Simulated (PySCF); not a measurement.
# Rh: converge calculation

Rh (Fm-3m, 1 atom in the cell), computed with Kohn-Sham DFT of a periodic cell in Gaussian orbitals, BLYP, DZVP-MOLOPT-SR/GTH-PBE, no spin polarisation (PySCF 2.14.0).

The structure derives from an entry of the Crystallography Open Database. It belongs to a series of runs on one base structure; here: density cutoff = 141.

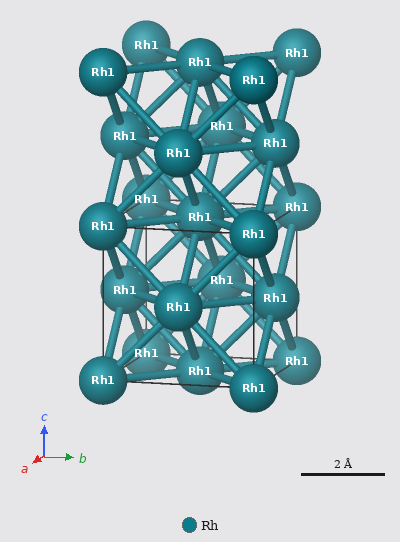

**Figure 1.** The input geometry (ball-and-stick view of the cell 4 times as large as that of the calculation, set on its symmetry axes, repeated 1 × 1 × 2, seen slightly off an axis; atoms are numbered from 1 in the order of the input). Near neighbours in the crystal (not all of them lie inside the picture): Rh has 12 Rh at 2.68 Å.

The input:
```python
import json
import numpy as np
from pyscf.pbc import gto, scf, dft, df

cell = gto.Cell()
cell.a = '''
  0.0000000000    1.8978500000    1.8978500000
  1.8978500000    0.0000000000    1.8978500000
  1.8978500000    1.8978500000    0.0000000000'''
cell.atom = '''
Rh   0.0000000000    0.0000000000    0.0000000000'''
cell.unit = 'A'
cell.basis = 'DZVP-MOLOPT-SR-GTH-q17'
cell.pseudo = 'GTH-PBE-q17'
cell.ke_cutoff = 141  # hartree
cell.exp_to_discard = 0.02
cell.precision = 1e-08
cell.space_group_symmetry = True
cell.symmorphic = False
cell.max_memory = 2940  # MB
cell.verbose = 4
cell.build()

res = {}
kpts = cell.make_kpts([4, 4, 4], space_group_symmetry=True, time_reversal_symmetry=True)
cell.space_group_symmetry = False  # the mesh holds the operations; no search on the supercells of the integral code
mf = dft.KRKS(cell, kpts, xc='blyp')
mf = mf.multigrid_numint()
mf = mf.smearing(sigma=0.00183747, method='fermi')  # hartree
mf.conv_tol = 1e-07
mf.max_cycle = 60

mf.kernel()
res.update(converged=bool(mf.converged), e_tot=mf.e_tot, nelec=cell.nelectron, nao=cell.nao, mesh=list(map(int, cell.mesh)), a=cell.lattice_vectors().tolist(), coords=cell.atom_coords().tolist(),
           mo_energy=[np.real(x).tolist() for x in mf.mo_energy], mo_occ=[np.real(x).tolist() for x in mf.mo_occ])
res.update(e_free=mf.e_free, e_zero=mf.e_zero)
res.update(kpts=kpts.kpts_scaled_ibz.tolist(), weights=kpts.weights_ibz.tolist())
res['parts'] = {k: float(np.real(v)) for k, v in mf.scf_summary.items() if np.isscalar(v)}
json.dump(res, open('results.json', 'w'))
if not mf.converged:
    raise SystemExit('SCF not converged')

print('levels (eV)')
for i, kp in enumerate(res['kpts'][:40]):
    print('k %7.4f %7.4f %7.4f  ' % tuple(kp), ' '.join('%.3f' % (x * 27.211386) for x in res['mo_energy'][i][:14]))

mf = mf.to_khf()  # unfold to the whole mesh
kpts = mf.kpts
# Mulliken populations
dm, s = np.asarray(mf.make_rdm1()), np.asarray(mf.get_ovlp())
sites = cell.aoslice_by_atom()[:, 2:]
tot = np.einsum('kij,kji->i', dm, s).real / len(kpts)
res['mulliken'] = [cell.atom_charge(i) - tot[a0:a1].sum() for i, (a0, a1) in enumerate(sites)]
print('Mulliken charges', np.round(res['mulliken'], 5))
res['meta_lowdin'] = mf.mulliken_meta()[1].tolist()
res['done'] = True
json.dump(res, open('results.json', 'w'))
```

Run on 2 threads of AMD EPYC 7571, 176 GiB of memory available, shared host.

Launch command:
```bash
OMP_NUM_THREADS=2 python -u run.py > log
```

Log:
```
UserWarning: Electron number 17 and spin 0 are not consistent in cell

  warnings.warn('Electron number %d and spin %d are not consistent '
Discarded 0 diffused primitive functions, 0 contracted functions

PySCF version 2.14.0

[INPUT] verbose = 4
[INPUT] num. atoms = 1
[INPUT] num. electrons = 17
[INPUT] charge = 0
[INPUT] spin (= nelec alpha-beta = 2S) = 0
[INPUT] symmetry False subgroup None
[INPUT] Mole.unit = A
[INPUT] Symbol           X                Y                Z      unit          X                Y                Z       unit  Magmom
[INPUT]  1 Rh     0.000000000000   0.000000000000   0.000000000000 AA    0.000000000000   0.000000000000   0.000000000000 Bohr   0.0

nuclear repulsion = -92.364136743759
number of shells = 4
number of NR pGTOs = 96
number of NR cGTOs = 26
basis = DZVP-MOLOPT-SR-GTH-q17
ecp = {}
lattice vectors  a1 [0.000000000, 3.586416726, 3.586416726]
                 a2 [3.586416726, 0.000000000, 3.586416726]
                 a3 [3.586416726, 3.586416726, 0.000000000]
dimension = 3
low_dim_ft_type = None
Cell volume = 92.2597
exp_to_discard = 0.02
rcut = 32.1660158902112 (nimgs = [8 8 8])
precision = 1e-08
pseudo = GTH-PBE-q17
ke_cutoff = 141
    = [29 29 29] mesh (24389 PWs)
[Cell] Point group symbol:  m-3m
time reversal: False
k-points in IBZ                         weights
  0:  0.000000,  0.000000,  0.000000    1/64
  1:  0.500000,  0.500000,  0.000000    3/64
  2:  0.500000,  0.500000,  0.500000    4/64
  3:  0.750000,  0.500000,  0.250000    6/64
  4:  0.750000,  0.750000,  0.000000    6/64
  5:  0.750000,  0.750000,  0.250000    24/64
  6:  0.750000,  0.750000,  0.500000    12/64
  7:  0.750000,  0.750000,  0.750000    8/64

******** <class 'pyscf.pbc.scf.smearing.SmearingKsymAdaptedKRKS'> ********
method = SmearingKsymAdaptedKRKS
initial guess = minao
damping factor = 0
level_shift factor = 0
DIIS = <class 'pyscf.scf.diis.CDIIS'>
diis_start_cycle = 1
diis_space = 8
diis_damp = 0
SCF conv_tol = 1e-07
SCF conv_tol_grad = None
SCF max_cycles = 60
direct_scf = True
direct_scf_tol = 1e-13

******** PBC SCF flags ********
N kpts (BZ) = 64
N kpts (IBZ) = 8
Exchange divergence treatment (exxdiv) = ewald
    madelung (= occupied orbital energy shift) = 0.15979954453937475
    Total energy shift due to Ewald probe charge = -1/2 * Nelec*madelung = -1.35829612858
DF object = <pyscf.pbc.df.fft.FFTDF object>
XC functionals = blyp
small_rho_cutoff = 0
Uniform grid, mesh = [29 29 29]
Set gradient conv threshold to 0.000316228
nelec by numeric integration = 17.000009282706856
init E= -110.024270281878
    sigma = 0.00183747  Optimized mu = 1.00126370272  entropy = 0.119350770679
nelec by numeric integration = 16.999999999999954
    Total E(T) = -110.05959651687  Free energy = -110.059815820331  E0 = -110.0597061686
cycle= 1 E= -110.05959651687  delta_E= -0.0353  |g|=  1.9  |ddm|= 13.6
    sigma = 0.00183747  Optimized mu = 0.693666300018  entropy = 0.48528536139
nelec by numeric integration = 16.99999999999997
    Total E(T) = -109.909684044226  Free energy = -109.910575741519  E0 = -109.910129892872
cycle= 2 E= -109.909684044226  delta_E= 0.15  |g|= 2.24  |ddm|= 17.2
    sigma = 0.00183747  Optimized mu = 0.87459537847  entropy = 0.0010420296449
nelec by numeric integration = 16.99999999999996
    Total E(T) = -110.297587964572  Free energy = -110.29758987927  E0 = -110.297588921921
cycle= 3 E= -110.297587964572  delta_E= -0.388  |g|= 0.0237  |ddm|= 9.46
    sigma = 0.00183747  Optimized mu = 0.872318576342  entropy = 0.00104441138542
nelec by numeric integration = 16.999999999999957
    Total E(T) = -110.297608672319  Free energy = -110.297610591394  E0 = -110.297609631857
cycle= 4 E= -110.297608672319  delta_E= -2.07e-05  |g|= 0.00826  |ddm|= 0.126
    sigma = 0.00183747  Optimized mu = 0.871559037042  entropy = 0.00105496953717
nelec by numeric integration = 16.99999999999996
    Total E(T) = -110.297613565999  Free energy = -110.297615504474  E0 = -110.297614535236
cycle= 5 E= -110.297613565999  delta_E= -4.89e-06  |g|= 0.000417  |ddm|= 0.0353
    sigma = 0.00183747  Optimized mu = 0.871519732604  entropy = 0.00105544617722
nelec by numeric integration = 16.999999999999954
    Total E(T) = -110.297613577243  Free energy = -110.297615516594  E0 = -110.297614546919
cycle= 6 E= -110.297613577243  delta_E= -1.12e-08  |g|= 5.63e-07  |ddm|= 0.00183
    sigma = 0.00183747  Optimized mu = 0.871519850302  entropy = 0.00105544664872
```

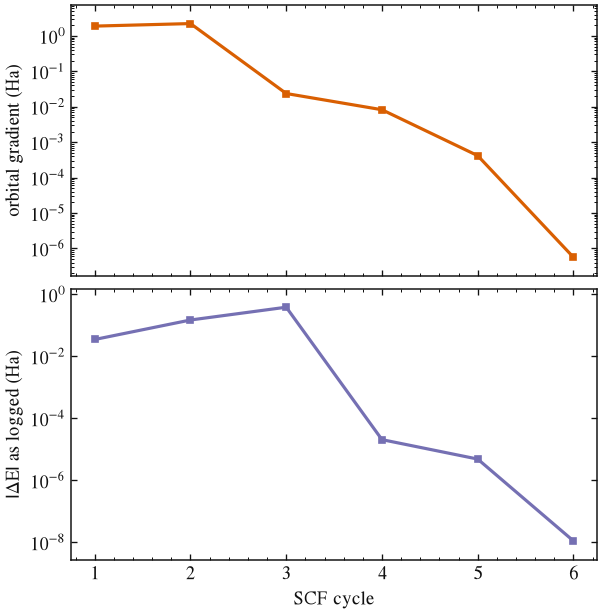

**Figure 2.** Convergence of the self-consistent field: orbital gradient and size of the energy change against the SCF cycle. The residual falls almost steadily, with no more than small rises.

```
nelec by numeric integration = 16.999999999999964
    Total E(T) = -110.297613577242  Free energy = -110.297615516594  E0 = -110.297614546918
Extra cycle  E= -110.297613577242  delta_E= 9.66e-13  |g|= 6.71e-07  |ddm|= 6.06e-06
converged SCF energy = -110.297613577242
levels (eV)
k  0.0000  0.0000  0.0000   -59.452 -24.102 -24.102 -24.102 15.800 20.494 20.494 20.494 22.575 22.575 46.552 52.919 52.919 52.919
k  0.5000  0.5000  0.0000   -59.314 -24.791 -24.372 -24.372 17.297 17.647 24.128 24.613 24.613 27.328 36.274 39.394 39.394 48.474
k  0.5000  0.5000  0.5000   -59.351 -24.833 -24.204 -24.204 17.510 20.411 20.411 24.178 24.178 24.672 32.469 47.280 49.553 49.553
k  0.7500  0.5000  0.2500   -59.313 -24.584 -24.584 -24.379 18.600 19.821 19.821 22.391 24.615 33.896 33.896 35.659 37.160 59.506
k  0.7500  0.7500  0.0000   -59.383 -24.457 -24.238 -24.238 18.098 18.908 21.724 22.138 22.138 23.308 45.957 45.957 49.368 49.966
k  0.7500  0.7500  0.2500   -59.332 -24.709 -24.396 -24.289 18.270 19.222 21.095 22.054 24.299 28.134 34.299 41.181 44.102 49.844
k  0.7500  0.7500  0.5000   -59.350 -24.627 -24.413 -24.205 19.246 19.726 20.188 21.681 22.505 26.784 38.719 38.756 50.915 51.796
k  0.7500  0.7500  0.7500   -59.400 -24.473 -24.154 -24.154 17.550 20.460 20.856 20.856 22.756 22.756 41.219 49.604 53.750 53.750
Mulliken charges [-0.]
 ** Mulliken pop on meta-lowdin orthogonal AOs **
 ** Mulliken pop  **
pop of  0 Rh 4s           1.99077
pop of  0 Rh 5s           0.80384
pop of  0 Rh 6s           0.00481
pop of  0 Rh 4px          1.99997
pop of  0 Rh 4py          1.99997
pop of  0 Rh 4pz          1.99997
pop of  0 Rh 5px          0.00981
pop of  0 Rh 5py          0.00981
pop of  0 Rh 5pz          0.00981
pop of  0 Rh 4dxy         1.57368
pop of  0 Rh 4dyz         1.57368
pop of  0 Rh 4dz^2        1.71499
pop of  0 Rh 4dxz         1.57368
pop of  0 Rh 4dx2-y2      1.71499
pop of  0 Rh 5dxy         0.00282
pop of  0 Rh 5dyz         0.00282
pop of  0 Rh 5dz^2        0.00314
pop of  0 Rh 5dxz         0.00282
pop of  0 Rh 5dx2-y2      0.00314
pop of  0 Rh 4f-3         0.00078
pop of  0 Rh 4f-2         0.00073
pop of  0 Rh 4f-1         0.00081
pop of  0 Rh 4f+0         0.00073
pop of  0 Rh 4f+1         0.00081
pop of  0 Rh 4f+2         0.00085
pop of  0 Rh 4f+3         0.00078
 ** Mulliken atomic charges  **
charge of    0Rh =      0.00000
```

Key numbers:

| quantity | value |
| --- | --- |
| outcome | converged |
| space group (tolerance 0.01 Å) | Fm-3m (225) |
| electrons treated | 17 |
| free energy | −3001.3510 eV |
| total energy | −3001.3510 eV |
| Fermi energy of the self-consistent step | 23.715 eV |
| gap on the k-point mesh | none (metallic) |
| wall time | 2.7 min (CPU time 5 min) |
| peak memory | 0.74 GiB |

Points of doubt noted for this run: coarse mesh. The k-point mesh may be coarse for a cell of this size, so the results may not be converged.
